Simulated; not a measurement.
TiAs: several calculations on one system

## 1. Relaxation

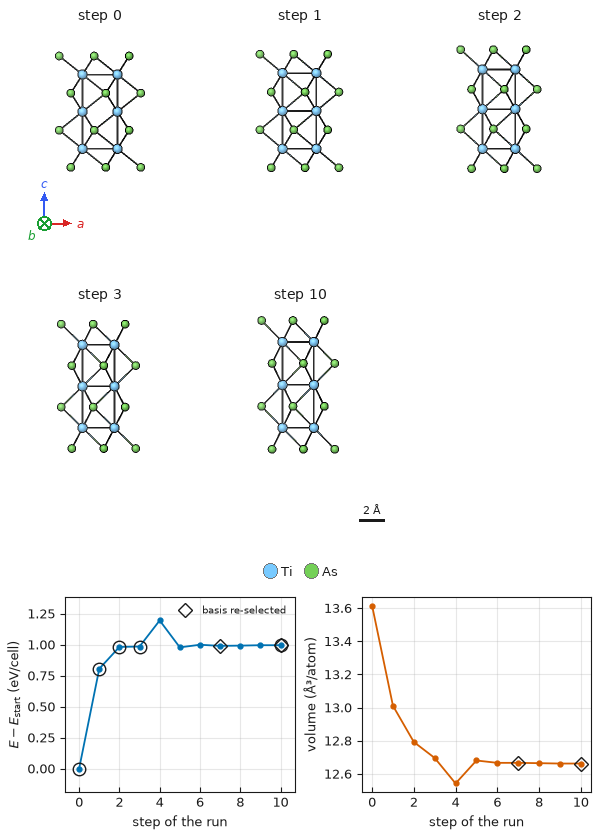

Frames of a relaxation of crystalline TiAs (set up in P6_3/mmc), marked on the history of the run. A ball-and-stick model of the cell of the calculation, seen along the b axis.

Case: relaxed at 60 GPa.

These are results of an electronic-structure code, DFT PBE, scalar-relativistic, plane waves, PAW, not measurements. Settings: plane-wave cutoff 420 eV; k-point mesh 15 × 15 × 8; occupations gaussian; smearing width 0.1 eV; target pressure 60 GPa; no spin polarisation; cell and atoms relaxed; force threshold 0.008 eV/Å; at most 50 steps.

> What happens along the run?

No atom moves by more than 0.005 Å relative to the cell. The drawn cell changes as follows: a = b 3.246 → 2.911 Å (−10.3 %), c 5.969 → 6.900 Å (+15.6 %); the volume changes by −7.0 %. Near-neighbour distances that change, for instance: Ti–Ti 2.984 → 3.450 Å, As–As 3.246 → 2.911 Å, Ti–Ti 3.246 → 2.911 Å, As–Ti 2.396 → 2.409 Å. Bond angles that change, for instance: Ti–As–Ti 77.1° → 91.5°, As–Ti–As 85.3° → 74.4°, Ti–As–Ti 85.3° → 74.4°. The space group stays P6_3/mmc (No. 194). Over 8 accepted moves (10 points after the start) the energy rises by 0.996 eV per cell of the calculation. With the target pressure of 60 GPa, the enthalpy E + pV changes by −0.431 eV per cell of the calculation. All forces vanish by symmetry, so only the cell relaxes. Pressure: 51.81 GPa at the start and 60.00 GPa at the end. The SCF was repeated twice at an unchanged geometry on a basis and grid sized afresh for the cell, which shifted the energy by 9.1 meV per cell of the calculation at most. Cost: 2.9 min on 1 thread of Arm Neoverse V1, with other jobs on the host, peak memory 0.48 GiB. Energy changes below include the shifts from bases selected anew. From step 0 to 1: volume −4.4 %, energy +0.805 eV per cell of the calculation. From step 1 to 2: volume −1.7 %, energy +0.176 eV per cell of the calculation. From step 2 to 3: volume −0.8 %, energy +3.2 meV per cell of the calculation. From step 3 to 10: volume −0.3 %, energy +10.7 meV per cell of the calculation.

| step | E − E(0), meV/atom | pressure, GPa | volume, Å³/atom | note |
| --- | --- | --- | --- | --- |
| 0 | 0.00 | 51.81 | 13.615 |  |
| 1 | 201.34 | 64.31 | 13.011 |  |
| 2 | 245.42 | 64.80 | 12.792 |  |
| 3 | 246.20 | 62.36 | 12.696 |  |
| 4 | 298.79 | 61.79 | 12.542 |  |
| 5 | 244.54 | 59.42 | 12.681 |  |
| 6 | 249.80 | 60.00 | 12.667 |  |
| 7 | 247.53 | 60.41 | 12.667 | same geometry, new basis |
| 8 | 248.04 | 60.04 | 12.665 |  |
| 9 | 248.88 | 60.00 | 12.662 |  |
| 10 | 248.88 | 60.00 | 12.662 | same geometry, new basis |

## 2. Relaxation

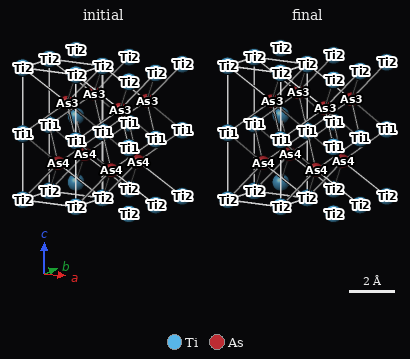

The structure of a crystal of TiAs (set up in P6_3/mmc) before (left) and after (right) a relaxation, at one scale.

The picture is a ball-and-stick view of the cell of the calculation, repeated 2 × 2 × 1 with one cell outlined, seen slightly off an axis.

Computed with DFT PBE, scalar-relativistic, plane waves, PAW. Set-up: plane-wave cutoff 420 eV; k-point mesh 15 × 15 × 8; occupations gaussian; smearing width 0.1 eV; no spin polarisation; cell and atoms relaxed; force threshold 0.005 eV/Å; at most 80 steps.

Q: Describe what moved and what it gained.

A: After 3 accepted moves (4 points after the start) the energy has fallen by 1.3 meV per atom. All forces vanish by symmetry, so only the cell relaxes. Pressure: 1.05 GPa at the start and 0.00 GPa at the end. The SCF was repeated once at an unchanged geometry on a basis and grid sized afresh for the cell, which shifted the energy by less than 0.05 meV per atom at most. No atom moves by more than 0.005 Å relative to the cell. Cell: a = b 3.680 → 3.667 Å (−0.4 %), c 6.024 → 6.108 Å (+1.4 %). Volume +0.7 %. Near-neighbour distances that change, for instance: Ti1–Ti2 3.012 → 3.054 Å, Ti1–As3 2.604 → 2.610 Å. The space group stays P6_3/mmc (No. 194).

## 3. A change

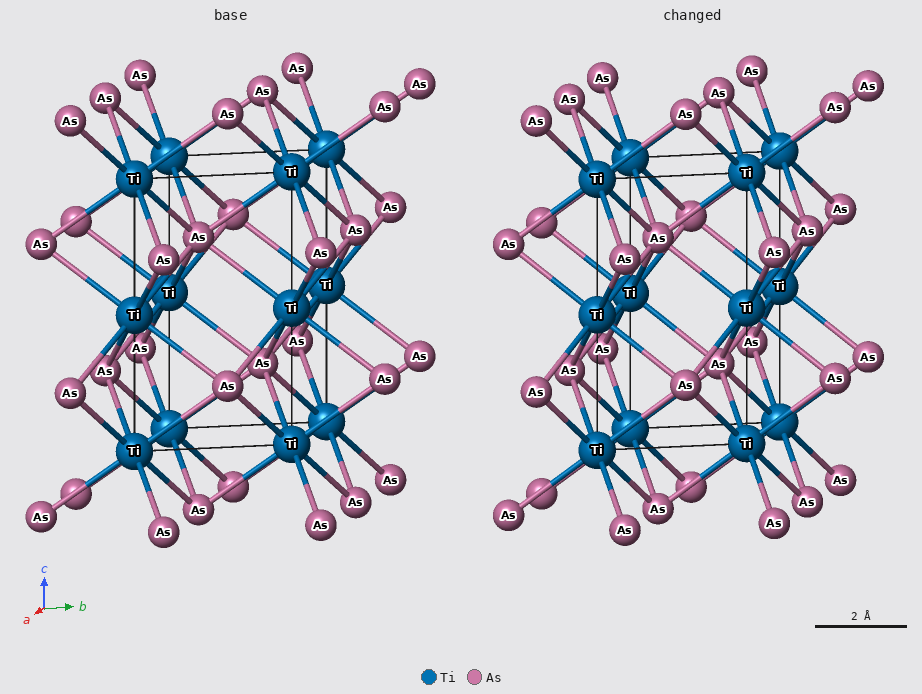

Left: a crystal of TiAs (set up in P6_3/mmc). Right: the same structure after one change, at the same scale. A ball-and-stick model of the cell of the calculation, seen slightly off an axis.

Level of theory: DFT PBE, scalar-relativistic, plane waves, PAW. (plane-wave cutoff 420 eV; k-point mesh 15 × 15 × 8; occupations gaussian; smearing width 0.1 eV; no spin polarisation)

The crystal is put under a hydrostatic pressure of 15 GPa. Cell and atoms are relaxed at that pressure.

### What does the change do?

The drawn cell changes as follows: a = b 3.667 → 3.484 Å (−5.0 %), c 6.108 → 6.076 Å (−0.5 %); the volume changes by −10.2 %. The atoms keep their places relative to the cell (all moves are under 0.005 Å). Some distances before and after: As–Ti 2.610 → 2.521 Å. The space group stays P6_3/mmc (No. 194). The energy rises by 76.8 meV per atom. Pressure: 0.0 GPa before, 15.0 GPa after.
